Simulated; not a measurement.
System: CsCl, space group Fm-3m (No. 225).

The given structure:
```yaml
crystal:
  lattice:
    - [0.00000, 3.51000, 3.51000]
    - [3.51000, 0.00000, 3.51000]
    - [3.51000, 3.51000, 0.00000]
  atoms:
    - { symbol: Cs, position: [0.00000, 0.00000, 0.00000] }
    - { symbol: Cl, position: [0.50000, 0.50000, 0.50000] }
```

Computed with an electronic-structure code: all atoms of one element of a crystal moved along a line, all else fixed, by plane-wave density functional theory with PAW datasets, free energies less that of the undisturbed cell; scalar-relativistic. Level: PBE, no spin polarisation.

wave cutoff 420 eV; k mesh 6×6×6; occupations Gaussian; smearing width 0.05 eV; k shift (0, 0, 0) (mesh steps); start as given; moved element Cl; direction (0, −0.7071, −0.7071) (Cartesian unit vector).

The points at displacement −0.375, −0.125, 0.25 and 0.5 follow from computed ones by symmetry.

Describe the result: the energy change and force along the direction (sum over moved atoms) against displacement. The displacement takes the values −0.5000, −0.3750, −0.2500, −0.1250, 0.0000, 0.1250, 0.2500, 0.3125, 0.3750, 0.4375, 0.5000 Å.

The energy rises on both sides of the starting structure, which is therefore the lowest of these points. The energy change is 0.1214 eV/cell at displacement −0.5000 Å and 0.1214 eV/cell at 0.5000 Å; the lowest computed point is at displacement 0.0000 Å (0.0000 eV/cell). The force along the direction (sum over moved atoms) falls from 0.53 eV/Å at displacement −0.5000 Å to −0.53 eV/Å at 0.5000 Å, and changes sign near 0.00 Å. The harmonic force constant k (E = k x²/2 near the start) is 0.878 eV/Å².

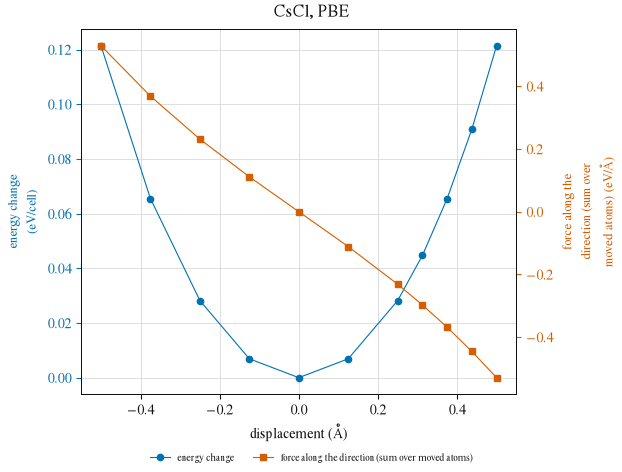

Limits of the calculation: reference crystal is not relaxed.

Timing: 7 of the runs behind this (PBE single point; inputs of 2 atoms) needed 3.2 to 12 s of wall time each (median 8.8 s), on one thread (processor not recorded). Launch command: `dft run input.yaml --threads 1 --pin off --max-ram 1228MiB --backend cpu --events-out ev --progress --plain --runs-dir out`. The program was a development build.
